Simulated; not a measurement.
A periodic structure is given below.

```
Tm Ga
1.0
     4.18280    0.00000    0.00000
     0.00000    4.18280    0.00000
     0.00000    0.00000    4.18280
Tm Ga
1 3
Direct
  0.00000 0.00000 0.00000
  0.00000 0.50000 0.50000
  0.50000 0.00000 0.50000
  0.50000 0.50000 0.00000
```

### Summarise the structure in words.

The formula is TmGa$_{3}$. Space group Pm-3m (No. 221), lattice primitive cubic. In terms of structure types, this is Cu₃Au (L1₂) type. One cell contains 1 Tm, 3 Ga, 4 atoms in all.

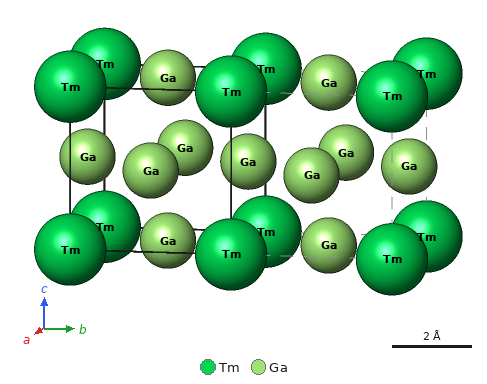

The image is a spheres-only drawing of a crystal, viewed slightly off an axis. The picture spans 1×2×1 cells, one conventional unit cell being drawn with solid lines.

Note that this is a measured structure from the Crystallography Open Database, scaled to 98.6 % of the listed volume, and that it hasn't been relaxed. It was run through an electronic-structure code as a DFT input.

Run time: the run behind this (8 atoms in its input) took 5.9 min of wall time on one thread (processor not recorded). The program was a development build.
